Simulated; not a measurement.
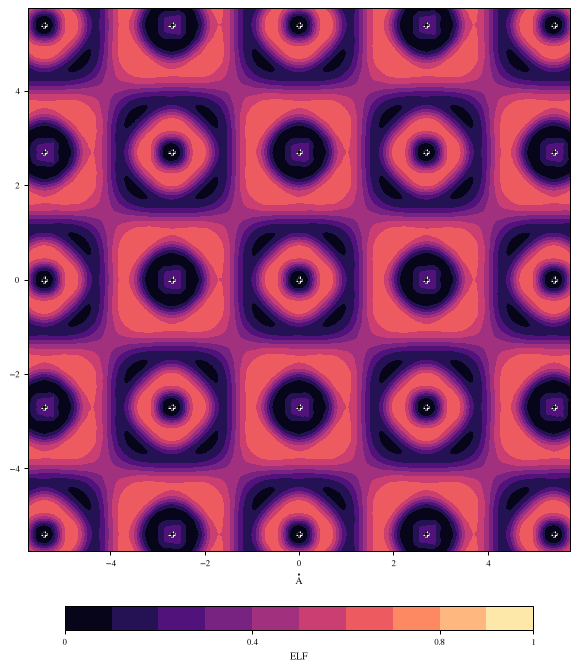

The electron localisation function on a plane through atoms (crosses mark nuclei in the plane).

Level of theory: DFT PBEsol, scalar-relativistic, plane waves, PAW.

Candidates:
A. TiAl3, a = 5.40 Å, b = 5.40 Å, c = 17.11 Å, α = 90.00°, β = 91.51°, γ = 90.00°. Space group Cm; a cell that goes back to a database of computed crystals (as listed there, or changed since), not necessarily the ambient phase; not relaxed (largest force 1.1 eV/Å); computed without spin polarisation.
B. MgO2, a = 3.21 Å, b = 3.21 Å, c = 10.48 Å, α = 90.00°, β = 90.00°, γ = 120.00°. Space group R-3m; a cell that goes back to a database of computed crystals (as listed there, or changed since), not necessarily the ambient phase; not relaxed (largest force 0.3 eV/Å); computed pressure about −5 GPa in this cell.
C. Ta5Ti (slab), a = 3.28 Å, b = 3.28 Å, c = 25.56 Å, α = 90.00°, β = 90.00°, γ = 90.00°. Relaxed with some atoms or directions held in place (force components of up to 1.5 eV/Å remain); spin-polarised.

Q: Which candidate gave the map?

A: Candidate A: TiAl3 on the (001) plane of the conventional cell, which holds Ti and Al. Ti–Al (2.70 Å): the ELF is about 0.35 at the midpoint.

Wall time of the runs: PBEsol single point (2 runs, 9 to 16 atoms), 2.9 to 40 s each; PBEsol relaxation (6 atoms), 74 s. They ran on 2 threads of various AMD EPYC and Intel Xeon processors. This isn't a like-for-like benchmark. The hosts were shared, and the program was a development build.
